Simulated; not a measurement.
## From NaCoF$_{3}$ to KCoF$_{3}$

System: NaCoF$_{3}$ (5 atoms in the cell).
Method of the first run: DFT PBE+U, scalar-relativistic, plane waves, PAW, Ueff = 3.32 eV on Co d, spin-polarised.
System of the second run: KCoF$_{3}$ (5 atoms in the cell).

On the first run: The structure was made by swapping elements on the sites of another compound; it need not be a known phase. On the second run: The structure derives from an entry of the Crystallography Open Database. Text and figures count atoms from 1; the logs count them from 0 in places.

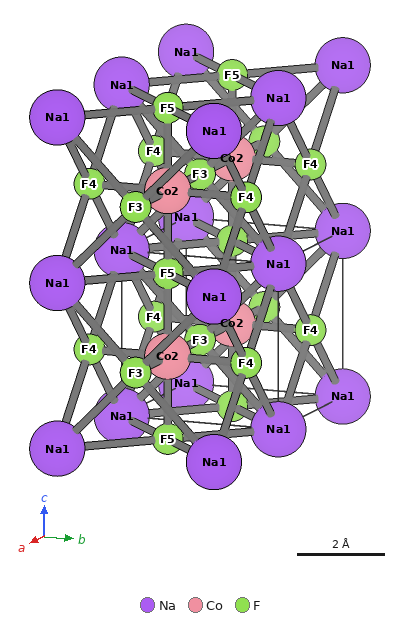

Fig. 1: The structure as given in the input (ball-and-stick view of the cell of the calculation, repeated 2 × 1 × 2, seen slightly off an axis; atoms are numbered from 1 in the order of the input).

### Input, the first run
```yaml
crystal:
  lattice:
    - [3.9232975353, 0.0, 0.0]
    - [0.0, 3.9232975353, 0.0]
    - [0.0, 0.0, 3.9232975353]
  atoms:
    - { symbol: Na, position: [0.0, 0.0, 0.0] }
    - { symbol: Co, position: [0.5, 0.5, 0.5], spin: 3.0 }
    - { symbol: F, position: [0.0, 0.5, 0.5] }
    - { symbol: F, position: [0.5, 0.0, 0.5] }
    - { symbol: F, position: [0.5, 0.5, 0.0] }
basis:
  ecutwfc: 420
kpoints:
  mp_grid: { grid: [6, 6, 6] }
hamiltonian:
  xc: pbe
  hubbard: { sites: [{ species: Co, l: d, u_eff: 3.32 }] }
scf:
  occupations: { method: gaussian, width: 0.1 }
  lower_state_search: "off"
output:
  forces: true
  stress: true
  eigenvalues: true
  populations: true
magnetization:
  spin_polarized: true
```

Command:
```bash
dft run input.yaml --threads 1 --pin off --max-ram 2560MiB --backend cpu --events-out ev --progress --plain --runs-dir out
```

Hardware: 1 thread of Arm Neoverse V1, 24 GiB of memory available, shared host.

### Output, shortened to warnings, some set-up lines, iterations and results (the first run)
```
Basis set: ecut = 420 eV, 1189 PW (Γ), exchange–correlation on 54×54×54 points (8 copies of the dense FFT grid, shifted against one another)
Symmetry: 48 space group operations
k-points: 20 of 216
Initial density: superposition of atomic densities (chi_scale 0.1, normalization cell, long waves kept (reshape's long-wave potential 0.01 eV rms))
[...]
SCF iter   1: F=—  HF=-9058.486209 eV  |F-HF|=—  |Δ(HF+E_count)|=         —  Δρ=4.48e-1 (↑1.60e-1 ↓4.48e-1)  dr2=1.62e2  dr2_m=1.48e1  M=0.608 μB ∫|m|=0.609 μB  β_m=0.30  …
SCF iter   2: F=—  HF=-9038.462430 eV  |F-HF|=—  |Δ(HF+E_count)|=    2.00e1  Δρ=6.75e-2 (↑6.21e-2 ↓6.75e-2)  dr2=3.28e0  dr2_m=1.71e-1  M=3.000 μB ∫|m|=3.005 μB  β_m=0.30  …
SCF iter   3: F=—  HF=-9037.702999 eV  |F-HF|=—  |Δ(HF+E_count)|=   7.59e-1  Δρ=3.90e-2 (↑3.32e-2 ↓3.90e-2)  dr2=1.31e0  dr2_m=8.89e-2  M=3.000 μB ∫|m|=3.004 μB  β_m=0.30  …
SCF iter   4: F=—  HF=-9037.978022 eV  |F-HF|=—  |Δ(HF+E_count)|=   2.75e-1  Δρ=2.15e-2 (↑2.15e-2 ↓1.58e-2)  dr2=4.13e-1  dr2_m=6.84e-2  M=3.000 μB ∫|m|=3.005 μB  β_m=0.30  …
SCF iter   5: F=—  HF=-9037.909375 eV  |F-HF|=—  |Δ(HF+E_count)|=   6.86e-2  Δρ=1.25e-2 (↑8.80e-3 ↓1.25e-2)  dr2=9.77e-2  dr2_m=4.19e-2  M=3.000 μB ∫|m|=3.011 μB  β_m=0.43  …
[... 7 lines ...]
SCF iter  13: F=—  HF=-9038.071333 eV  |F-HF|=—  |Δ(HF+E_count)|=   7.71e-7  Δρ=2.23e-5 (↑1.79e-5 ↓2.23e-5)  dr2=6.62e-7  dr2_m=6.41e-9  M=3.000 μB ∫|m|=3.019 μB  β_m=0.93  …
SCF iter  14: F=—  HF=-9038.071333 eV  |F-HF|=—  |Δ(HF+E_count)|=   7.99e-8  Δρ=1.25e-5 (↑1.21e-5 ↓1.25e-5)  dr2=2.57e-7  dr2_m=6.93e-10  M=3.000 μB ∫|m|=3.019 μB  β_m=0.76  …
SCF iter  15: F=-9038.071333 eV  HF=-9038.071333 eV  |F-HF|=9.31e-9  |Δ(HF+E_count)|=   2.44e-8  Δρ=3.01e-6 (↑2.96e-6 ↓3.01e-6)  dr2=1.69e-8  dr2_m=4.70e-11  M=3.000 μB …
SCF iter  16: F=-9038.071333 eV  HF=-9038.071333 eV  |F-HF|=1.04e-9  |Δ(HF+E_count)|=   2.00e-8  Δρ=4.53e-7 (↑4.53e-7 ↓4.17e-7)  dr2=3.56e-10  dr2_m=4.26e-12  M=3.000 μB …
SCF 1 converged in 16 iterations: F = -9038.071333 eV  dr2 = 3.56e-10
SCF converged after 16 iterations
an eigenvalue changed by more than its tolerance at an iteration that met the thresholds in force, so the SCF went on 1 time: the last check found none over its tolerance
Magnetization: 3.0000 μB (25.0000 up, 22.0000 down)
Absolute magnetization: 3.0189 μB (∫|ρ↑−ρ↓|, with the PAW one-centre terms)
Spin contamination: 0.0041 ħ² per cell (⟨S²⟩ above its minimum at these occupations)
Per-site moments (μB) at R_I (Å): [(-0.0006078480546671448, 1.1443534953770282), (2.554740655748206, 0.8091801166556251), (0.08661887233834586, 0.8091801166556251), (0.08661887233834478, 0.8091801166556251), (0.08661887233834502, 0.8091801166556251)]
Free energy (F): -9038.071333 eV
Harris-Foulkes:  -9038.071333 eV  (|F-HF|=1.04e-9)
Internal energy: -9038.049728 eV  (E = F + TS)
E sigma→0 (E₀):  -9038.060530 eV
Entropy (-TS):   -0.021605 eV (-4.321 meV/atom)
Fermi energy:    6.536563 eV
--- Per-component energies (eV) ---
  E_band       = -731.325351
  E_kinetic    = 1184.873421
  E_local      = -7026.615485  (includes V_loc(G=0)·N_el)
  E_nonlocal   = 805.291267
  E_hartree    = 2802.721413
  E_xc         = -433.951780
  E_vxc        = -557.481027  (∫ρ·V_xc dr)
  E_hubbard    = 1.363803  (on-site DFT+U / exact-exchange correction)
  E_vhub       = -9.380669  (the Hubbard potential's part of the band-sum identity)
  E_paw        = -2385.388183  (= ΣΔE_a)
  E_vpaw       = -733.461494  (= ΣTr[D̂ρ^β])
  E_aug_tail   = 0.005881  (compensation charges beyond the density's cutoff)
  E_ewald      = -3986.350066
  E_smearing   = -0.021605  (= −TS)
  E_closure    = -0.000000  (closes the sum)
  Σ components = -9038.071333   (vs F -9038.071333, Δ=0.00e0)
--- Forces (eV/Å), atoms counted from 1 ---
  atom   1  Na    -0.00000000     0.00000000    -0.00000000
  atom   2  Co     0.00000000    -0.00000000    -0.00000000
  atom   3  F      0.00000000    -0.00000000    -0.00000000
  atom   4  F     -0.00000000    -0.00000000    -0.00000000
  atom   5  F     -0.00000000    -0.00000000    -0.00000000
  max |Σ_I F_I| component: 1.97e-28 eV/Å
--- Stress (GPa, compression-positive) ---
        8.519016       0.000000       0.000000
        0.000000       8.519016       0.000000
        0.000000       0.000000       8.519016
  P = ⅓ Tr σ = 8.5190 GPa (85.190 kbar)
Occupation matrices written to [file]
--- Löwdin populations: 5 sites ---
  site symbol       q [e]    m [muB]
     0     Na      8.2147     0.0005
     1     Co     15.6951     2.6697
     2      F      7.6484     0.1087
     3      F      7.6484     0.1087
     4      F      7.6484     0.1087
  spilling = 0.003084 (of n_electrons = 47.000000)
```

For the second run the input was changed thus:
```diff
-    - [3.9232975353, 0.0, 0.0]
-    - [0.0, 3.9232975353, 0.0]
-    - [0.0, 0.0, 3.9232975353]
+    - [4.071, 0.0, 0.0]
+    - [0.0, 4.071, 0.0]
+    - [0.0, 0.0, 4.071]
-    - { symbol: Na, position: [0.0, 0.0, 0.0] }
+    - { symbol: K, position: [0.0, 0.0, 0.0] }
-  mp_grid: { grid: [6, 6, 6] }
+  mp_grid: { grid: [4, 4, 4] }
```

Predict how the results change.

The total energies belong to different systems, so their difference says nothing on which is more stable or more accurate. The pressure goes from 8.52 to 2.74 GPa. The volume per atom goes from 12.08 to 13.49 Å³. The SCF takes 12 iterations against 16. The irreducible k-points go from 20 to 10. The plane waves at Γ go from 1189 to 1357. On the same kind of shared host the second run took about 0.57 times as long.

### Output, shortened to warnings, some set-up lines, iterations and results (the second run)
```
Basis set: ecut = 420 eV, 1357 PW (Γ), exchange–correlation on 60×60×60 points (8 copies of the dense FFT grid, shifted against one another)
Symmetry: 48 space group operations
k-points: 10 of 64
Initial density: superposition of atomic densities (chi_scale 0.1, normalization cell, long waves kept (reshape's long-wave potential 0.00 eV rms))
[...]
SCF iter   1: F=—  HF=-9109.813690 eV  |F-HF|=—  |Δ(HF+E_count)|=         —  Δρ=4.21e-1 (↑1.55e-1 ↓4.21e-1)  dr2=1.65e2  dr2_m=1.49e1  M=0.624 μB ∫|m|=0.625 μB  β_m=0.30  …
SCF iter   2: F=—  HF=-9090.685961 eV  |F-HF|=—  |Δ(HF+E_count)|=    1.91e1  Δρ=7.07e-2 (↑6.37e-2 ↓7.07e-2)  dr2=4.30e0  dr2_m=1.64e-1  M=3.000 μB ∫|m|=3.012 μB  β_m=0.30  …
SCF iter   3: F=—  HF=-9089.742708 eV  |F-HF|=—  |Δ(HF+E_count)|=   9.43e-1  Δρ=3.84e-2 (↑3.09e-2 ↓3.84e-2)  dr2=1.32e0  dr2_m=8.44e-2  M=3.000 μB ∫|m|=3.008 μB  β_m=0.30  …
SCF iter   4: F=—  HF=-9089.962352 eV  |F-HF|=—  |Δ(HF+E_count)|=   2.20e-1  Δρ=1.69e-2 (↑1.69e-2 ↓1.36e-2)  dr2=2.94e-1  dr2_m=5.88e-2  M=3.000 μB ∫|m|=3.006 μB  β_m=0.30  …
SCF iter   5: F=—  HF=-9089.987142 eV  |F-HF|=—  |Δ(HF+E_count)|=   2.48e-2  Δρ=1.14e-2 (↑6.93e-3 ↓1.14e-2)  dr2=8.55e-2  dr2_m=3.62e-2  M=3.000 μB ∫|m|=3.013 μB  β_m=0.44  …
SCF iter   6: F=—  HF=-9090.118907 eV  |F-HF|=—  |Δ(HF+E_count)|=   1.32e-1  Δρ=7.37e-3 (↑3.58e-3 ↓7.37e-3)  dr2=4.67e-2  dr2_m=1.05e-2  M=3.000 μB ∫|m|=3.016 μB  β_m=0.72  …
SCF iter   7: F=—  HF=-9090.159335 eV  |F-HF|=—  |Δ(HF+E_count)|=   4.04e-2  Δρ=1.32e-3 (↑1.32e-3 ↓1.23e-3)  dr2=3.27e-3  dr2_m=3.23e-5  M=3.000 μB ∫|m|=3.020 μB  β_m=0.76  …
SCF iter   8: F=—  HF=-9090.159591 eV  |F-HF|=—  |Δ(HF+E_count)|=   2.57e-4  Δρ=8.78e-4 (↑5.61e-4 ↓8.78e-4)  dr2=1.13e-3  dr2_m=3.97e-5  M=3.000 μB ∫|m|=3.020 μB  β_m=0.87  …
SCF iter   9: F=—  HF=-9090.159635 eV  |F-HF|=—  |Δ(HF+E_count)|=   4.34e-5  Δρ=3.07e-4 (↑3.07e-4 ↓2.79e-4)  dr2=1.59e-4  dr2_m=1.59e-6  M=3.000 μB ∫|m|=3.020 μB  β_m=0.89  …
SCF iter  10: F=—  HF=-9090.159605 eV  |F-HF|=—  |Δ(HF+E_count)|=   2.99e-5  Δρ=5.85e-5 (↑5.85e-5 ↓5.12e-5)  dr2=2.90e-6  dr2_m=1.44e-7  M=3.000 μB ∫|m|=3.020 μB  β_m=0.94  …
SCF iter  11: F=—  HF=-9090.159602 eV  |F-HF|=—  |Δ(HF+E_count)|=   3.00e-6  Δρ=1.33e-5 (↑8.75e-6 ↓1.33e-5)  dr2=2.16e-7  dr2_m=4.78e-9  M=3.000 μB ∫|m|=3.020 μB  β_m=0.96  …
SCF iter  12: F=-9090.159602 eV  HF=-9090.159602 eV  |F-HF|=6.11e-9  |Δ(HF+E_count)|=   2.27e-8  Δρ=1.25e-6 (↑1.20e-6 ↓1.25e-6)  dr2=3.06e-9  dr2_m=6.96e-11  M=3.000 μB …
SCF 1 converged in 12 iterations: F = -9090.159602 eV  dr2 = 3.06e-9
SCF converged after 12 iterations
Magnetization: 3.0000 μB (25.0000 up, 22.0000 down)
Absolute magnetization: 3.0201 μB (∫|ρ↑−ρ↓|, with the PAW one-centre terms)
Spin contamination: 0.0042 ħ² per cell (⟨S²⟩ above its minimum at these occupations)
Per-site moments (μB) at R_I (Å): [(-0.0009126241234558761, 1.1874355788118043), (2.5868899713107893, 0.83964375), (0.08248152088201181, 0.83964375), (0.08248152088201337, 0.83964375), (0.08248152088201255, 0.83964375)]
Free energy (F): -9090.159602 eV
Harris-Foulkes:  -9090.159602 eV  (|F-HF|=6.11e-9)
Internal energy: -9090.136450 eV  (E = F + TS)
E sigma→0 (E₀):  -9090.148026 eV
Entropy (-TS):   -0.023151 eV (-4.630 meV/atom)
Fermi energy:    6.373954 eV
--- Per-component energies (eV) ---
  E_band       = -603.787176
  E_kinetic    = 1315.109214
  E_local      = -6449.009439  (includes V_loc(G=0)·N_el)
  E_nonlocal   = 701.602330
  E_hartree    = 2615.029135
  E_xc         = -529.557698
  E_vxc        = -671.433568  (∫ρ·V_xc dr)
  E_hubbard    = 1.328797  (on-site DFT+U / exact-exchange correction)
  E_vhub       = -9.426213  (the Hubbard potential's part of the band-sum identity)
  E_paw        = -2902.926682  (= ΣΔE_a)
  E_vpaw       = -720.695750  (= ΣTr[D̂ρ^β])
  E_aug_tail   = 0.006730  (compensation charges beyond the density's cutoff)
  E_ewald      = -3841.718838
  E_smearing   = -0.023151  (= −TS)
  E_closure    = 0.000000  (closes the sum)
  Σ components = -9090.159602   (vs F -9090.159602, Δ=0.00e0)
--- Forces (eV/Å), atoms counted from 1 ---
  atom   1  K     -0.00000000     0.00000000     0.00000000
  atom   2  Co     0.00000000     0.00000000    -0.00000000
  atom   3  F      0.00000000    -0.00000000    -0.00000000
  atom   4  F      0.00000000    -0.00000000    -0.00000000
  atom   5  F      0.00000000    -0.00000000    -0.00000000
  max |Σ_I F_I| component: 1.74e-28 eV/Å
--- Stress (GPa, compression-positive) ---
        2.735696      -0.000000       0.000000
       -0.000000       2.735696       0.000000
       -0.000000       0.000000       2.735696
  P = ⅓ Tr σ = 2.7357 GPa (27.357 kbar)
Occupation matrices written to [file]
--- Löwdin populations: 5 sites ---
  site symbol       q [e]    m [muB]
     0      K      8.1813     0.0005
     1     Co     15.6740     2.6958
     2      F      7.6605     0.1002
     3      F      7.6605     0.1002
     4      F      7.6605     0.1002
  spilling = 0.003471 (of n_electrons = 47.000000)
```

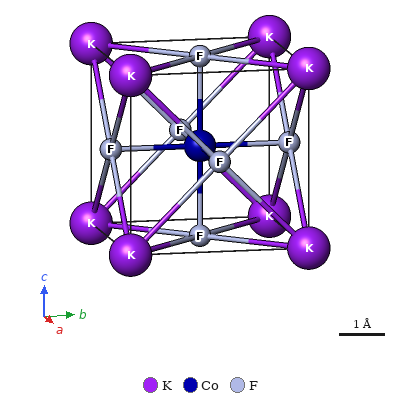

Fig. 2: The input structure of the second run (ball-and-stick view of the cell of the calculation, seen slightly off an axis).

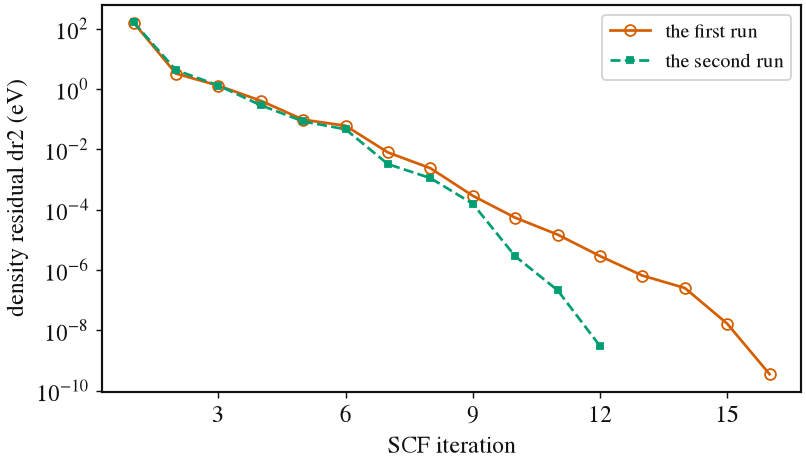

Fig. 3: Convergence of the two runs: density residual dr2 against the SCF iteration. The first run takes 16 iterations in all, and the second run takes 12.

### The two runs side by side

| quantity | the first run | the second run |
| --- | --- | --- |
| outcome | converged | converged |
| free energy per atom (eV) | −1807.6143 | −1818.0319 |
| energy per atom, smearing taken to zero (eV) | −1807.6121 | −1818.0296 |
| gap on the mesh (eV) | 0.00 | 0.00 |
| net moment of the cell (μB) | 3.00 | 3.00 |
| absolute moment of the cell (μB) | 3.02 | 3.02 |
| pressure (GPa) | 8.52 | 2.74 |
| volume per atom (Å³) | 12.08 | 13.49 |
| largest force (eV/Å) | 0.000 | 0.000 |
| SCF iterations | 16 | 12 |
| irreducible k-points | 20 | 10 |
| plane waves at Γ | 1189 | 1357 |
| wall time (shared host) | 11 s | 6.5 s |

For both runs: The electronic state found may not be the lowest one. For the first run: The cell is under a pressure of 8.5 GPa at this level, so it is not at its volume of zero pressure.
